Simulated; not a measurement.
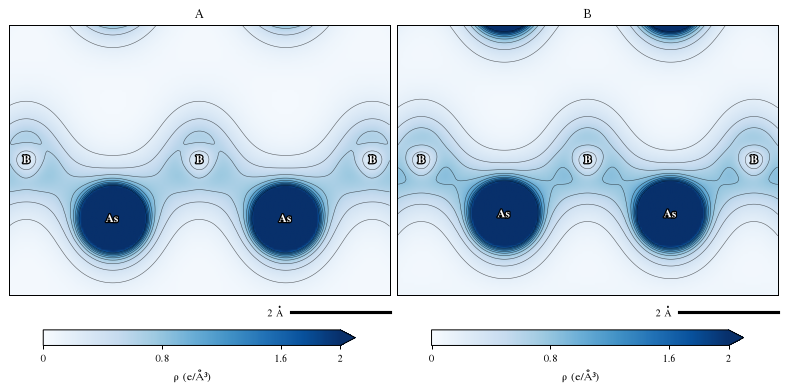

BAs. The valence charge density (pseudo) of two cells that differ in size and shape, on the (11̄0) plane of each (indices in the axes of the calculation cell), at one length scale and on one colour scale; one has 12.5 and the other 14.7 Å³ an atom.

All numbers below come from an electronic-structure code, DFT LDA, scalar-relativistic, plane waves, PAW.

The density is the valence pseudo-density of a PAW calculation; it isn't the true density close to the nuclei.

The larger cell:

```yaml
crystal:
  lattice:
    - [0.00000, 2.48404, 2.38850]
    - [2.48404, 0.00000, 2.38850]
    - [2.48404, 2.48404, 0.00000]
  atoms:
    - { symbol: B, position: [0.00000, 0.00000, 0.00000] }
    - { symbol: As, position: [0.75000, 0.75000, 0.75000] }
```

The smaller cell: a = 3.246 Å, b = 3.246 Å, c = 3.378 Å, α = 58.64°, β = 58.64°, γ = 62.72°.

### Which is the denser cell? Describe the effect of the change.

Panel B is the smaller cell, by 15 % in volume. From the larger cell to the smaller, the shortest B–As contact goes from 2.12 to 2.01 Å, and the density at its midpoint from 0.72 to 0.85 e/Å³; the pressure goes from −13 to 9 GPa; the Kohn–Sham gap goes from 0.65 eV to metallic.

Time and hardware: of two timed runs behind this (LDA single point; inputs of 2 atoms), the shorter took 3.7 s of wall time and the longer 3.9 s, on one thread of Arm Neoverse V2. Launch command: `dft run input.yaml --threads 1 --pin off --max-ram 2560MiB --backend cpu --events-out ev --progress --plain --runs-dir out`. The hosts were shared, and the program was a development build.
